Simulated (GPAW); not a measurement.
# BP (F-43m) in GPAW: a series of runs

The runs below take BP through single point, with PBE, PBEsol.

Everything below comes from runs of GPAW 26.7.0. Logs are shortened: lines on timing, memory, paths and dates and some standing lists are left out, and cuts for length are marked. The log counts tension as positive stress, the text compression.

### Step 1. The undisturbed crystal

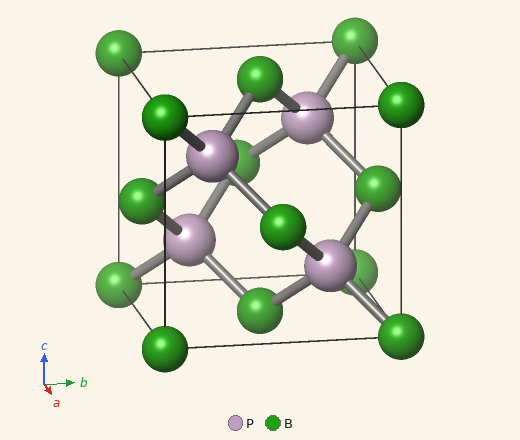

The structure, seen slightly off an axis (phosphorus pink, boron green).

### Step 2. Single point, PBE (the cell as VASP's run set it)

The input, run.py:

```python
from ase import Atoms
from ase.dft.bandgap import bandgap
from ase.io import write
from ase.units import GPa
from gpaw import GPAW, PW

atoms = Atoms(['P', 'B'],
              cell=[[3.20885057, 0.0, 0.0],
                    [1.604425285, 2.7789461106, 0.0],
                    [1.604425285, 0.9263153702, 2.6200155191]],
              scaled_positions=[[0.75, 0.75, 0.75],
                                [0.0, 0.0, 0.0]],
              pbc=True)

calc = GPAW(mode=PW(800),
            xc='PBE',
            kpts={'size': (10, 10, 10), 'gamma': True},
            occupations={'name': 'methfessel-paxton', 'order': 0, 'width': 0.02},
            nbands=11,
            convergence={'density': 1e-05, 'energy': 1e-05},
            maxiter=150,
            txt='gpaw.txt')
atoms.calc = calc
energy = atoms.get_potential_energy()
forces = atoms.get_forces()
stress = atoms.get_stress()
calc.write('gs.gpw')
write('result.traj', atoms)
print(f'Energy: {energy:.6f} eV')
print('Forces (eV/A):')
print(forces.round(4))
print('Stress (GPa):', (stress / GPa).round(3))
print('Fermi level:', round(calc.get_fermi_level(), 4), 'eV')
print(f'Gap: {bandgap(calc)[0]:.4f} eV, direct: {bandgap(calc, direct=True)[0]:.4f} eV')
```

Potentials or basis: GPAW PAW data sets (gpaw-data 1.2.1), pw.

Command:

```sh
OMP_NUM_THREADS=1 python run.py
```

gpaw.txt:

```text
__  _  _
 | _ |_)|_||  |
 |__||  | ||/\| - 26.7.0

Input parameters:
  mode=PW(ecut=800.0),
  convergence={'density': 1e-05, 'energy': 1e-05},
  kpts=MonkhorstPack(size=(10, 10, 10), gamma=True),
  maxiter=150,
  nbands=11,
  occupations=Occupations(name='methfessel-paxton', order=0, width=0.02),
  xc=XC(name='PBE')

Diagonalizing LCAO Hamiltonian
Converting LCAO to pw mode

                     P

       B

Atoms  # Å, Bohr magnetons
|   | symbol |        x |        y |        z |    initial magnetic moments |
|---|--------|----------|----------|----------|-----------------------------|
| 0 |      P | 4.813276 | 2.778946 | 1.965012 | ( 0.0000,  0.0000,  0.0000) |
| 1 |      B | 0.000000 | 0.000000 | 0.000000 | ( 0.0000,  0.0000,  0.0000) |

Unit cell  # Å
| periodic |        x |        y |        z |  lengths |    angles |
|----------|----------|----------|----------|----------|-----------|
|      yes | 3.208851 | 0.000000 | 0.000000 | 3.208851 | 60.000000 |
|      yes | 1.604425 | 2.778946 | 0.000000 | 3.208851 | 60.000000 |
|      yes | 1.604425 | 0.926315 | 2.620016 | 3.208851 | 60.000000 |

Number of symmetries: 24
Symmetry operations  # r_c * U_cc + t_c -> r_c
|    | kind |            matrix            |
|----|------|------------------------------|
|  0 |  E   |  1, 0, 0,  0, 1, 0,  0, 0, 1 |
|  1 |  σ   |  1, 0, 0,  0, 0, 1,  0, 1, 0 |
|  2 |  σ   |  1, 0,-1,  0, 1,-1,  0, 0,-1 |
|  3 |  C3  |  1, 0,-1,  0, 0,-1,  0, 1,-1 |
|  4 |  C3  |  1,-1, 0,  0,-1, 1,  0,-1, 0 |
|  5 |  σ   |  1,-1, 0,  0,-1, 0,  0,-1, 1 |
|  6 |  σ   |  0, 1, 0,  1, 0, 0,  0, 0, 1 |
|  7 |  C3  |  0, 1, 0,  0, 0, 1,  1, 0, 0 |
|  8 |  C2  |  0, 1,-1,  1, 0,-1,  0, 0,-1 |
|  9 |  S4  |  0, 1,-1,  0, 0,-1,  1, 0,-1 |
| 10 |  C3  |  0, 0, 1,  1, 0, 0,  0, 1, 0 |
| 11 |  σ   |  0, 0, 1,  0, 1, 0,  1, 0, 0 |
| 12 |  S4  |  0, 0,-1,  1, 0,-1,  0, 1,-1 |
| 13 |  C3  |  0, 0,-1,  0, 1,-1,  1, 0,-1 |
| 14 |  S4  |  0,-1, 1,  1,-1, 0,  0,-1, 0 |
| 15 |  C2  |  0,-1, 1,  0,-1, 0,  1,-1, 0 |
| 16 |  C3  |  0,-1, 0,  1,-1, 0,  0,-1, 1 |
| 17 |  S4  |  0,-1, 0,  0,-1, 1,  1,-1, 0 |
| 18 |  S4  | -1, 1, 0, -1, 0, 1, -1, 0, 0 |
| 19 |  C3  | -1, 1, 0, -1, 0, 0, -1, 0, 1 |
| 20 |  C3  | -1, 0, 1, -1, 1, 0, -1, 0, 0 |
| 21 |  S4  | -1, 0, 1, -1, 0, 0, -1, 1, 0 |
| 22 |  σ   | -1, 0, 0, -1, 1, 0, -1, 0, 1 |
| 23 |  C2  | -1, 0, 0, -1, 0, 1, -1, 1, 0 |

BZ-sampling:
  Number of BZ points: 1000
  Number of IBZ points: 47

  Monkhorst-Pack size: [10, 10, 10]
  Monkhorst-Pack shift: [0.05, 0.05, 0.05]

K-points  # in reciprocal-cell coordinates
|     |                                coordinates |     weight |
|-----|--------------------------------------------|------------|
|   0 | (  0.00000000,   0.00000000,   0.00000000) | 0.00100000 |
|   1 | (  0.10000000,   0.10000000,   0.00000000) | 0.00600000 |
|   2 | (  0.10000000,   0.10000000,   0.10000000) | 0.00800000 |
|   3 | (  0.20000000,   0.10000000,   0.10000000) | 0.01200000 |
|   4 | (  0.20000000,   0.20000000,   0.00000000) | 0.00600000 |
|   5 | (  0.20000000,   0.20000000,   0.10000000) | 0.02400000 |
|   6 | (  0.20000000,   0.20000000,   0.20000000) | 0.00800000 |
|   7 | (  0.30000000,   0.20000000,   0.10000000) | 0.02400000 |
|   8 | (  0.30000000,   0.20000000,   0.20000000) | 0.02400000 |
|   9 | (  0.30000000,   0.30000000,   0.00000000) | 0.00600000 |
| ... |                                            |            |
|  46 | (  0.50000000,   0.50000000,   0.50000000) | 0.00400000 |

Plane wave coefficients: 1243
Cutoff: 800.0 eV

Spin-components: 1 (collinear spins)
Bands:           11
Projectors:      10
Spin-degeneracy: 2
Datatype:        complex128

Parallelization:
  kpt:    1
  domain: 1
  band:   1

Density:
  Valence electrons: 8.0
  Components: 1
  Grid points: [21 21 21]
  Charge: 0.0  # |e|

Potential:
  Grid points: [21 21 21]

species:
  P:
    name:    Phosphorus
    Z:       15.0
    valence: 5
    core:    10
    charge:  0.0  # [|e|]
    compensation charges:
      type: gauss
      rc: 0.30  # [Å]
      lmax: 2
    cutoffs:
      filter: 1.69  # [Å]
      core: 1.81  # [Å]
    projectors
    | kind |    occ | energy [eV] | rcut [Å] |
    |------|--------|-------------|----------|
    |   3s |  2.000 |     -13.968 |    0.953 |
    |   3p |  3.000 |      -5.506 |    0.953 |
    |    s |        |      13.244 |    0.953 |
    |    p |        |      21.705 |    0.953 |
    |    d |        |       0.000 |    0.953 |

    Using partial waves for P as LCAO basis

  B:
    name:    Boron
    Z:       5.0
    valence: 3
    core:    2
    charge:  0.0  # [|e|]
    compensation charges:
      type: gauss
      rc: 0.20  # [Å]
      lmax: 2
    cutoffs:
      filter: 1.14  # [Å]
      core: 1.38  # [Å]
    projectors
    | kind |    occ | energy [eV] | rcut [Å] |
    |------|--------|-------------|----------|
    |   2s |  2.000 |      -9.443 |    0.635 |
    |   2p |  1.000 |      -3.606 |    0.635 |
    |    s |        |      17.768 |    0.635 |
    |    p |        |      23.605 |    0.635 |
    |    d |        |       0.000 |    0.635 |

    Using partial waves for B as LCAO basis

Reference energy: -9972.403226  # eV

eigensolver:
  PPCG
  Converge bands: occupied
  niter=2

density mixing:
  MSR1-Mixer
  Pratt-step length: 0.05
  Maximum mixing coefficient: 0.75
  Old densities: 10
  SVD Regularization: 0.005
  Good broyden scale: 1.0
  Trust region scale: 1.0
  Backstep threshold: 4.0
  History deletion threshold: 6.0
  Fourier metric: weight=20.0, sigma=0.015

occupation numbers:
  Methfessel-Paxton:
    width: 0.0200  # eV
    order: 0

poisson solver:
  ecut: 6400.0  # eV

xc functional:
  name: PBE with 2 nearest neighbor stencil

convergence criteria:
- Maximum integral of absolute [dens]ity change: 1e-05 electrons / valence electron
- Maximum [total energy] change in last 3 cyles: 1e-05 eV / valence electron
- Maximum integral of absolute [eigenst]ate change: 4e-08 eV^2 / valence electron
maximum number of iterations: 150

SCF iterations
|iter     | |      energy | eigst |  dens |
|---------|-|-------------|-------|-------|
|iter:   1| |  -13.509247 | +0.12 |       |
|iter:   2| |  -13.397068 | -2.13 | -0.71 |
|iter:   3| |  -12.900181 | -1.48 | -0.74 |
|iter:   4| |  -12.894367 | -3.00 | -1.44 |
|iter:   5| |  -12.894453 | -4.05 | -1.95 |
|iter:   6| |  -12.894482 | -5.46 | -2.62 |
|iter:   7| |  -12.894482c| -7.18 | -3.73 |
|iter:   8| |  -12.894482c| -8.52c| -4.32 |
|iter:   9| |  -12.894482c| -9.50c| -5.66c|

Converged in 9 steps
Energy contributions relative to reference atoms: (reference = -9972.403226)

Energy contributions:
  Kinetic:          13.494636
  Coulomb:         -11.767185
  Zero:             -0.023704
  External:          0.000000
  Xc:              -14.598229
  Entropy:          -0.000000
  Spinorbit:         0.000000
  ----------------------------
  Free energy:     -12.894482
  Extrapolated:    -12.894482

dipole moment: (-4.744871, -2.739452, -1.937085)  # |e|*Ang

Fermi level: 8.918
Eigenvalues  # (at kpt = [0.000, 0.000, 0.000])
| band index |      eig [eV] | occ [0-2] |
|------------|---------------|-----------|
|          0 |        -7.251 |     2.000 |
|          1 |         8.210 |     2.000 |
|          2 |         8.210 |     2.000 |
|          3 |         8.210 |     2.000 |
|          4 |        11.616 |     0.000 |
|          5 |        11.616 |     0.000 |
|          6 |        11.616 |     0.000 |
|          7 |        15.599 |     0.000 |
|          8 |        19.765 |     0.000 |
|          9 |        20.237 |     0.000 |
|         10 |        20.237 |     0.000 |

Gap: 1.244 eV
Transition (v -> c):
  (s=0, k=0, n=3, [0.00, 0.00, 0.00]) -> (s=0, k=24, n=4, [0.40, 0.40, 0.00])
Direct/indirect transitions are different
Direct gap: 3.405 eV
Transition at: (s=0, k=0, n=3, [0.00, 0.00, 0.00])

Forces  # eV/Ang
|        x |        y |       z |
|----------|----------|---------|
|  0.00000 | -0.00000 | 0.00000 |  # P    0
| -0.00000 |  0.00000 | 0.00000 |  # B    1

Stress tensor  # eV/Ang^3
|         x |         y |         z |
|-----------|-----------|-----------|
| -0.008589 | -0.000000 |  0.000000 |
|  0.000000 | -0.008589 | -0.000000 |
|  0.000000 |  0.000000 | -0.008589 |

# Writing to gs.gpw (mode='')
```

It took 11 s on 1 thread of Arm Neoverse V2, shared host; peak memory 0.14 GiB.

Results:

```yaml
Free_energy: -12.8945 eV
Pressure: 1.4 GPa
Band_gap_on_the_k_mesh: 1.24 eV, indirect (least direct gap 3.41 eV)
```

Levels at points of the mesh, in eV from the valence-band top:
```
           k point  band 1  band 2  band 3  band 4  band 5  band 6  band 7
(0.00, 0.00, 0.00)  -15.46    0.00    0.00    0.00    3.41    3.41    3.41
(0.50, 0.50, 0.00)  -10.60   -8.58   -4.11   -4.11    1.34    1.66   12.09
(0.50, 0.50, 0.50)  -12.13   -9.04   -1.76   -1.76    3.78    4.71    4.71
```

### Step 3. Single point, PBEsol (the cell as VASP's run set it)

The input, run.py:

```python
from ase.dft.bandgap import bandgap
from ase.io import read, write
from ase.units import GPa
from gpaw import GPAW, PW, setup_paths

setup_paths.insert(0, '.')

atoms = read('POSCAR')

calc = GPAW(mode=PW(800),
            xc='PBEsol',
            kpts={'size': (10, 10, 10), 'gamma': True},
            occupations={'name': 'methfessel-paxton', 'order': 0, 'width': 0.1},
            nbands=11,
            convergence={'density': 1e-05, 'energy': 1e-05},
            maxiter=150,
            txt='gpaw.txt')
atoms.calc = calc
energy = atoms.get_potential_energy()
forces = atoms.get_forces()
stress = atoms.get_stress()
calc.write('gs.gpw')
write('result.traj', atoms)
print(f'Energy: {energy:.6f} eV')
print('Forces (eV/A):')
print(forces.round(4))
print('Stress (GPa):', (stress / GPa).round(3))
print('Fermi level:', round(calc.get_fermi_level(), 4), 'eV')
print(f'Gap: {bandgap(calc)[0]:.4f} eV, direct: {bandgap(calc, direct=True)[0]:.4f} eV')
```

The input, POSCAR:

```
BP
1.0
    0.0000000000      2.2690000000      2.2690000000
    2.2690000000      0.0000000000      2.2690000000
    2.2690000000      2.2690000000      0.0000000000
P B
1 1
Direct
    0.2500000000      0.2500000000      0.2500000000
    0.0000000000      0.0000000000      0.0000000000
```

Potentials or basis: PAW data sets generated in the run's folder for this functional, pw.

Command:

```sh
gpaw-setup -f PBEsol B P
OMP_NUM_THREADS=1 python run.py
```

It took 12 s on 1 thread of Arm Neoverse V2, shared host; peak memory 0.15 GiB.

The run converged. Its results:

```
Free energy            : -13.7036 eV
Pressure               : -1.7 GPa
Band gap on the k mesh : 1.14 eV, indirect (least direct gap 3.36 eV)
```

Levels at points of the mesh, in eV from the valence-band top:
```csv
k point,band 1,band 2,band 3,band 4,band 5,band 6,band 7
"(0.00, 0.00, 0.00)",-15.49,0.00,0.00,0.00,3.36,3.36,3.36
"(0.50, 0.50, 0.00)",-10.61,-8.59,-4.14,-4.14,1.23,1.52,12.05
"(0.50, 0.50, 0.50)",-12.14,-9.09,-1.76,-1.76,3.73,4.64,4.64
```
